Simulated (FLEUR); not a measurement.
## A series of single points on NbAgO3

System: NbAgO3 (Pm-3m, 5 atoms in the cell).
Method: Kohn-Sham DFT of a periodic cell, PBEsol, all-electron, no spin polarisation (FLEUR MaX-R8.1 (later development tree)).

The 7 runs differ only in the geometry, by an even scaling of the cell at fixed fractional positions. The structure derives from a Materials Project entry.

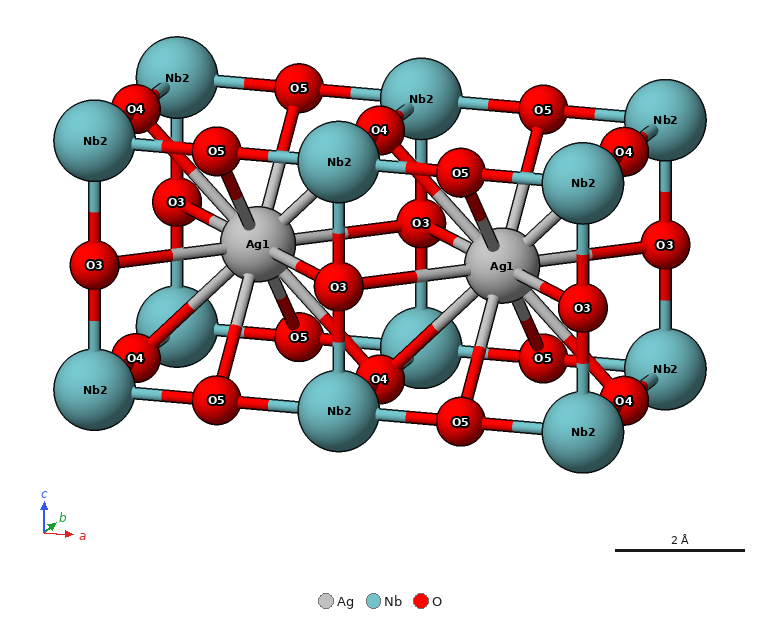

Figure 1. The structure of run 4 (ball-and-stick view of the cell of the calculation, repeated 2 × 1 × 1, seen slightly off an axis; atoms are numbered from 1 in the order of the input). An atom can appear more than once, as a periodic image.

**Input of run 4**
```
<?xml version="1.0" encoding="UTF-8" standalone="no"?>
<fleurInput fleurInputVersion="0.39">
   <comment>
      NbAgO3                                                                                              
   </comment>
   <calculationSetup>
      <cutoffs Kmax="5.33" Gmax="16.5" GmaxXC="16.5" numbands="0"/>
      <scfLoop itmax="60" minDistance="0.00001" maxIterBroyd="15" imix="Anderson" alpha="0.05" precondParam="0.0" spinf="2.0" sdNocoIR="T"/>
      <coreElectrons ctail="T" frcor="F" kcrel="0" coretail_lmax="0"/>
      <xcFunctional name="PBEs" relativisticCorrections="F"/>
      <magnetism jspins="1"/>
      <soc l_soc="F" theta="0.0" phi="0.0" spav="F"/>
      <expertModes spex="0" secvar="F"/>
      <geometryOptimization l_f="F" forcealpha="1.0" forcemix="BFGS" epsdisp="0.00001" epsforce="0.00001"/>
      <ldaU l_linMix="F" mixParam="0.05" spinf="1.0"/>
   </calculationSetup>
   <cell>
      <bzIntegration valenceElectrons="50.0" mode="hist" fermiSmearingEnergy="0.00183747">
         <kPointListSelection listName="default-1"/>
         <!-- k-points included here -->
         <xi:include xmlns:xi="http://www.w3.org/2001/XInclude" href="kpts.xml"> </xi:include>
      </bzIntegration>
      <!-- symmetry operations included here -->
      <xi:include xmlns:xi="http://www.w3.org/2001/XInclude" href="sym.xml"> </xi:include>
      <bulkLattice scale="1.0">
         <bravaisMatrix>
            <row-1>    7.6042314692246551     0.0000000000000000     0.0000000000000000</row-1>
            <row-2>    0.0000000000000000     7.6042314692246551     0.0000000000000000</row-2>
            <row-3>    0.0000000000000000     0.0000000000000000     7.6042314692246551</row-3>
         </bravaisMatrix>
      </bulkLattice>
   </cell>
   <atomSpecies>
      <species name="Silver (Ag)" element="Ag" atomicNumber="47">
         <mtSphere radius="2.53" gridPoints="879" logIncrement="0.015"/>
         <atomicCutoffs lmax="10" lnonsphr="10"/>
         <electronConfig flipSpins="F">
            <coreConfig>(1s1/2) (2s1/2) (2p1/2) (2p3/2) (3s1/2) (3p1/2) (3p3/2) (3d3/2) (3d5/2)</coreConfig>
            <valenceConfig>(4s1/2) (4p1/2) (4p3/2) (5s1/2) (4d3/2) (4d5/2)</valenceConfig>
            <stateOccupation state="(5s1/2)" spinUp="0.500000" spinDown="0.500000"/>
         </electronConfig>
         <energyParameters s="5" p="5" d="4" f="4"/>
         <lo type="SCLO" l="0" n="4" eDeriv="0"/>
         <lo type="SCLO" l="1" n="4" eDeriv="0"/>
         <lo type="SCLO" l="1" n="4" eDeriv="1"/>
         <lo type="SCLO" l="2" n="4" eDeriv="2"/>
         <lo type="SCLO" l="3" n="4" eDeriv="2"/>
      </species>
      <species name="Niobium (Nb)" element="Nb" atomicNumber="41">
         <mtSphere radius="2.07" gridPoints="705" logIncrement="0.018"/>
         <atomicCutoffs lmax="9" lnonsphr="9"/>
         <electronConfig flipSpins="F">
            <coreConfig>(1s1/2) (2s1/2) (2p1/2) (2p3/2) (3s1/2) (3p1/2) (3p3/2) (3d3/2) (3d5/2)</coreConfig>
            <valenceConfig>(4s1/2) (4p1/2) (4p3/2) (5s1/2) (4d3/2) (4d5/2)</valenceConfig>
            <stateOccupation state="(5s1/2)" spinUp="0.500000" spinDown="0.500000"/>
            <stateOccupation state="(4d3/2)" spinUp="0.800000" spinDown="0.800000"/>
            <stateOccupation state="(4d5/2)" spinUp="1.200000" spinDown="1.200000"/>
         </electronConfig>
         <energyParameters s="5" p="5" d="4" f="4"/>
         <lo type="SCLO" l="0" n="4" eDeriv="0"/>
         <lo type="SCLO" l="1" n="4" eDeriv="0"/>
         <lo type="SCLO" l="1" n="4" eDeriv="1"/>
         <lo type="SCLO" l="2" n="4" eDeriv="2"/>
         <lo type="SCLO" l="3" n="4" eDeriv="2"/>
      </species>
      <species name="Oxygen (O)" element="O" atomicNumber="8">
         <mtSphere radius="1.35" gridPoints="461" logIncrement="0.023"/>
         <atomicCutoffs lmax="8" lnonsphr="8"/>
         <electronConfig flipSpins="F">
            <coreConfig>(1s1/2)</coreConfig>
            <valenceConfig>(2s1/2) (2p1/2) (2p3/2)</valenceConfig>
            <stateOccupation state="(2p1/2)" spinUp="0.666667" spinDown="0.666667"/>
            <stateOccupation state="(2p3/2)" spinUp="1.333333" spinDown="1.333333"/>
         </electronConfig>
         <energyParameters s="2" p="2" d="3" f="4"/>
         <lo type="SCLO" l="0" n="2" eDeriv="2"/>
         <lo type="SCLO" l="1" n="2" eDeriv="2"/>
         <lo type="SCLO" l="2" n="3" eDeriv="2"/>
      </species>
   </atomSpecies>
   <atomGroups>
      <atomGroup species="Silver (Ag)">
         <relPos label="                   1">1.000/2.000 1.000/2.000 1.000/2.000</relPos>
         <force calculate="T" relaxXYZ="TTT"/>
      </atomGroup>
      <atomGroup species="Niobium (Nb)">
         <relPos label="                   2">.0000000000 .0000000000 .0000000000</relPos>
         <force calculate="T" relaxXYZ="TTT"/>
      </atomGroup>
      <atomGroup species="Oxygen (O)">
         <relPos label="                   3">.0000000000 .0000000000 1.000/2.000</relPos>
         <relPos label="                   4">.0000000000 1.000/2.000 .0000000000</relPos>
         <relPos label="                   5">1.000/2.000 .0000000000 .0000000000</relPos>
         <force calculate="T" relaxXYZ="TTT"/>
      </atomGroup>
   </atomGroups>
   <output dos="F" band="F" slice="F">
      <checks vchk="F" cdinf="F"/>
      <bandDOS minEnergy="-.5*Htr" maxEnergy="0.5*Htr" sigma="0.015" storeEVData="T"/>
      <vacuumDOS vacdos="F" integ="F" star="F" nstars="0" locx1="0.0" locy1="0.0" locx2="0.0" locy2="0.0" nstm="0" tworkf="0.0"/>
      <unfoldingBand unfoldBand="F" supercellX="1" supercellY="1" supercellZ="1"/>
      <plotting iplot="0" polar="F">
         <plot TwoD="T" vec1="  1.0  0.0  0.0" vec2="  0.0  1.0  0.0" vec3="  0.0  0.0  1.0" zero="  0.0  0.0  0.0" file="plot"/>
      </plotting>
      <chargeDensitySlicing numkpt="0" minEigenval="0.0" maxEigenval="0.0" nnne="0" pallst="F"/>
      <specialOutput eonly="F"/>
      <moessbauerParams electricFieldGradient="T" isomerShift="T" coreHyperfine="T" valenceHyperfine="T"/>
      <magneticCircularDichroism mcd="F" energyLo="-10.0" energyUp="0.0"/>
   </output>
  <!-- We include the file relax.xml here to enable relaxations (see documentation) -->
  <xi:include xmlns:xi="http://www.w3.org/2001/XInclude" href="relax.xml"> <xi:fallback/> </xi:include>
</fleurInput>
```

Command:
```bash
inpgen -f crystal.txt -profile fastHighL; mpirun -n 4 fleur_MPI -pe_per_kpt 1
```

Run 2 has the same physical settings and fractional positions; its lattice vectors (Å) are:
```
   3.969601    0.000000    0.000000
   0.000000    3.969601    0.000000
   0.000000    0.000000    3.969601
```

**Results, with one run withheld**

```csv
run,volume per atom (Å³),"free energy per atom, from the lowest run given (meV)",gap on the mesh (eV)
1,12.250,0.00,1.49
2,12.510,?,?
3,12.771,9.83,1.43
4,13.032,24.05,1.40
5,13.292,43.18,1.37
6,13.553,67.25,1.34
7,13.814,95.39,1.31
```

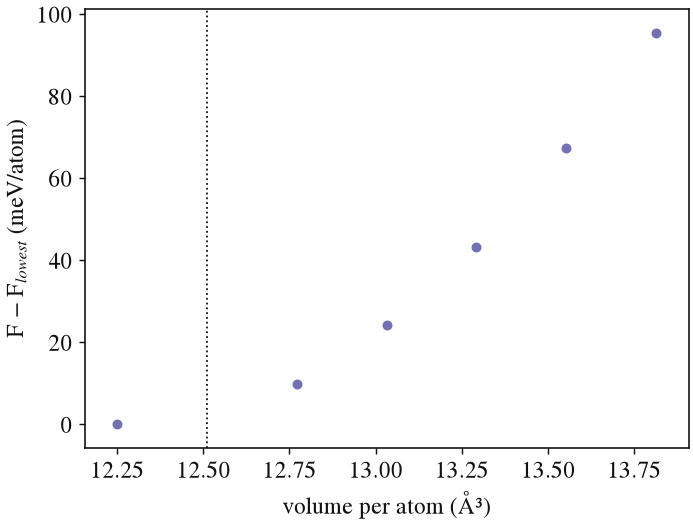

Figure 2. Free energy per atom of the runs given; the dotted line marks run 2.

Estimate the energy of run 2 from the others.

A cubic polynomial in V^(−2/3) (the Birch–Murnaghan form), fitted to the 6 runs given, misses them by at most 0.08 meV per atom. With x = V^(−2/3) − 0.17994 Å⁻², it reads F = 28.613 − 7612.7 x + 4.9715e+05 x² + 6.3706e+05 x³ (meV per atom). At run 2 it gives 1.64 meV per atom, and the run itself gives 1.80. The fit has its minimum at 12.318 Å³ per atom, where V d²F/dV² gives 208 GPa: the bulk modulus at this level, since symmetry fixes the shape and the positions. The gap on the mesh goes, without turning, from 1.49 eV in run 1 to 1.31 eV in run 7; run 2 has 1.46 eV. These are gaps of this functional on this mesh, which can miss the band edges; they aren't the measured gap.

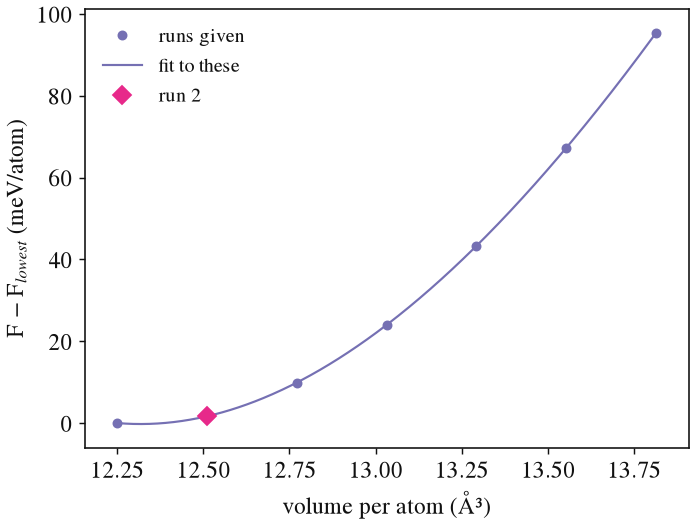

Figure 3. The fit and the withheld run.

**Output (run 2)**
```
Welcome to FLEUR        (www.flapw.de)
      MaX-Release 8.1          (www.max-centre.eu)

 ========== k-point set info ==========
 Selected k-point list: default-1
 k-point list type: mesh
 7 x 7 x 7
 Number of k points: 20

 ------------Calculation Setup---------------------------
 Number of MPI-tasks      :            4
 Number of PE/node        :            4
 Number of OMP-threads    :            1
 Using exactly            1  PE per kpt
 k-points in parallel     :            4
 Using exactly            1  PE per kpt
 Using exactly            1  PE per kpt
 pe's per k-point         :            1
 No of k-point loops      :            5
 Using exactly            1  PE per kpt
 Eigenvalue solver        :       lapack
 Number of basis functions:         1267
 Approximate size of matrices (H+S) per k-point:         0.024 GB
 --------------------------------------------------------

 Iteration:     1   Distance:      32.56388633 me/bohr^3

 Iteration:     2   Distance:      27.39466325 me/bohr^3

 Iteration:     3   Distance:       9.01598691 me/bohr^3

 Iteration:     4   Distance:      11.02723540 me/bohr^3

 Iteration:     5   Distance:       1.95785051 me/bohr^3

 Iteration:     6   Distance:       2.48850098 me/bohr^3

 Iteration:     7   Distance:       0.73942045 me/bohr^3

 Iteration:     8   Distance:       0.55884492 me/bohr^3

 Iteration:     9   Distance:       0.12810244 me/bohr^3

 Iteration:    10   Distance:       0.10638836 me/bohr^3

 Iteration:    11   Distance:       0.05923179 me/bohr^3

 Iteration:    12   Distance:       0.01366333 me/bohr^3

 Iteration:    13   Distance:       0.00694832 me/bohr^3

 Iteration:    14   Distance:       0.00230573 me/bohr^3

 Iteration:    15   Distance:       0.00038624 me/bohr^3

 Iteration:    16   Distance:       0.00030905 me/bohr^3

 Iteration:    17   Distance:       0.00010509 me/bohr^3

 Iteration:    18   Distance:       0.00007602 me/bohr^3

 Iteration:    19   Distance:       0.00002713 me/bohr^3

 Iteration:    20   Distance:       0.00001096 me/bohr^3

 Iteration:    21   Distance:       0.00000325 me/bohr^3

 ********************************************************************
 Run finished successfully
 Stop message:
   all done
 ********************************************************************
```

Wall-clock times with 5 atoms in the input: PBEsol equation of state (6 runs), 43 to 57 s each; PBEsol single point, 52 s. They ran on 4 MPI ranks of AMD EPYC 9R45 (Zen 5). The times give a sense of scale, and aren't a controlled comparison. The hosts were shared with other jobs.
